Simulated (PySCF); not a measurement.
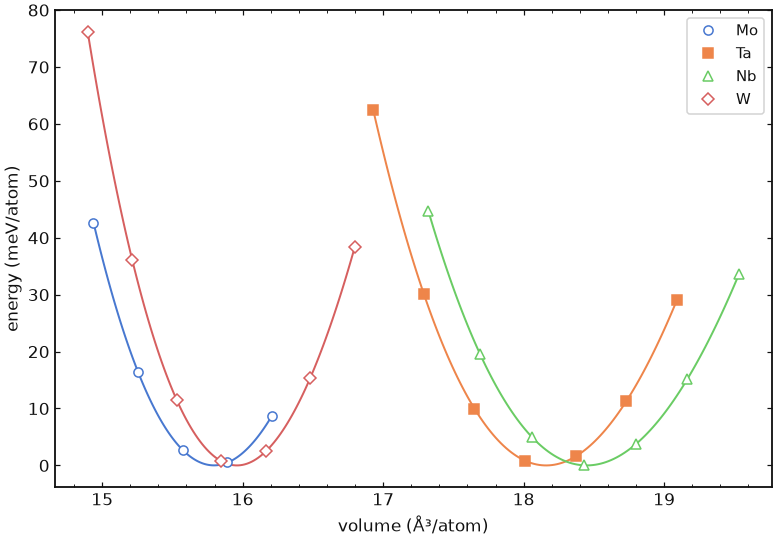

Plotted: energy against volume, with one curve for each element, for Mo, Nb, Ta and W (all in space group Im-3m (No. 229)).

How it was computed, with PySCF 2.14.0: periodic DFT in Gaussian orbitals, no spin polarisation; energies at scaled volumes of the given cell, shape and fractions fixed, counted from the fit's minimum, third-order Birch-Murnaghan fit. Level: PBE.

```json
{"setting": "k mesh", "value": "4×4×4"}
{"setting": "occupations", "value": "Fermi–Dirac"}
{"setting": "smearing width", "value": "0.05 eV"}
{"setting": "potentials", "value": "DZVP MOLOPT SR/GTH PBE"}
```

Settings that differ: Mo: density cutoff 76 Ha; Ta: density cutoff 88 Ha; Nb: density cutoff 103 Ha; W: density cutoff 93 Ha.

Give the values behind the plot as a table.

Mo:
| volume (Å³/atom) | energy (meV/atom) |
| --- | --- |
| 14.94 | 42.67 |
| 15.26 | 16.41 |
| 15.57 | 2.66 |
| 15.89 | 0.51 |
| 16.21 | 8.75 |

Ta:
| volume (Å³/atom) | energy (meV/atom) |
| --- | --- |
| 16.93 | 62.39 |
| 17.29 | 30.09 |
| 17.65 | 9.97 |
| 18.01 | 0.83 |
| 18.37 | 1.59 |
| 18.73 | 11.29 |
| 19.09 | 29.04 |

Nb:
| volume (Å³/atom) | energy (meV/atom) |
| --- | --- |
| 17.32 | 44.63 |
| 17.69 | 19.49 |
| 18.06 | 4.96 |
| 18.43 | 0.01 |
| 18.80 | 3.70 |
| 19.17 | 15.17 |
| 19.53 | 33.67 |

W:
| volume (Å³/atom) | energy (meV/atom) |
| --- | --- |
| 14.90 | 76.19 |
| 15.21 | 36.12 |
| 15.53 | 11.50 |
| 15.85 | 0.75 |
| 16.16 | 2.47 |
| 16.48 | 15.40 |
| 16.80 | 38.40 |

Note: coarse k mesh.

Run times: 4 timed runs behind this needed 2 to 6.4 min of wall time each, on 4 threads of various AMD EPYC, Arm Neoverse and Intel Xeon processors. The hosts were shared, so the times are rough.
